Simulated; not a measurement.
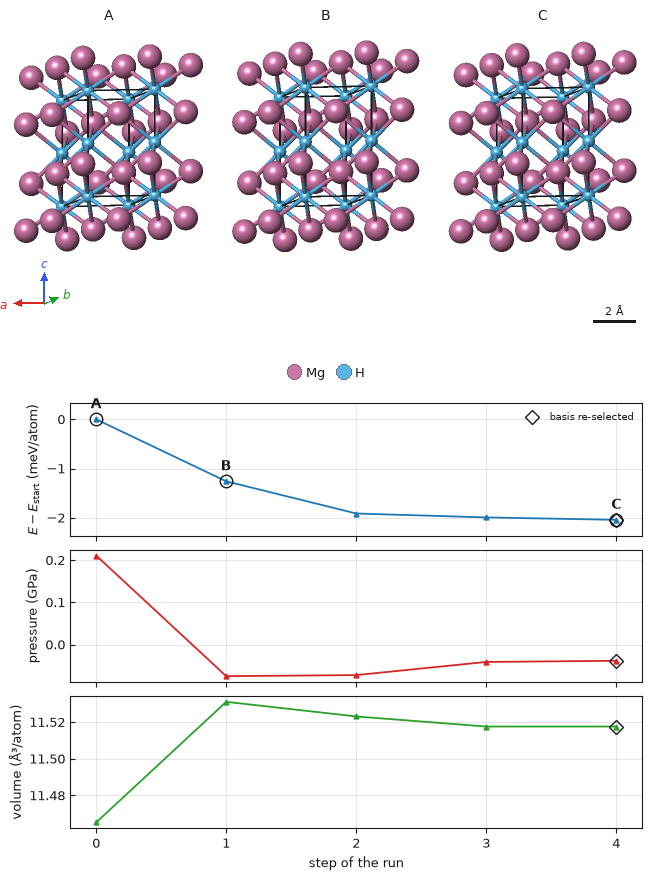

Frames of a relaxation of solid MgH (set up in P6_3/mmc) (coarse preliminary run), marked on the history of the run. The picture is a ball-and-stick view of the cell of the calculation, seen from a free direction.

Case: 2 H put on empty site 1 of 1 host cells, relaxed.

These are results of DFT PBE, scalar-relativistic, plane waves, PAW, not measurements. Set-up: plane-wave cutoff 420 eV; k-point mesh 6 × 6 × 4; occupations gaussian; smearing width 0.1 eV; no spin polarisation; cell and atoms relaxed; force threshold 0.0325 eV/Å; at most 70 steps.

Question: Describe the path.

Answer: The atoms keep their places relative to the cell (all moves are under 0.005 Å). The volume changes by +0.5 %, with a = b 3.215 → 3.190 Å (−0.8 %), c 5.124 → 5.229 Å (+2.0 %). The space group stays P6_3/mmc (No. 194). After 3 accepted moves (4 points after the start) the energy has fallen by 2.0 meV per atom. All forces vanish by symmetry, so only the cell relaxes. The pressure goes from 0.21 to −0.04 GPa. At 1 point the geometry stayed and the basis and grid were re-selected for the new cell (energy shift of less than 0.05 meV per atom at most each time). Energy changes below include the shifts from bases selected anew. From step 0 to 1: volume +0.6 %, energy −1.3 meV per atom. From step 1 to 4: volume −0.1 %, energy −0.8 meV per atom.

Timing: the PBE cell relaxation behind this (4 atoms in its input) took 2.5 s of wall time on 2 threads of Arm Neoverse V1, with a peak memory of 0.28 GiB. The command was `dft run input.yaml --threads 2 --pin off --max-ram 5120MiB --backend cpu --events-out ev --progress --plain --runs-dir out`. The machine was shared with other jobs. The program was a development build.
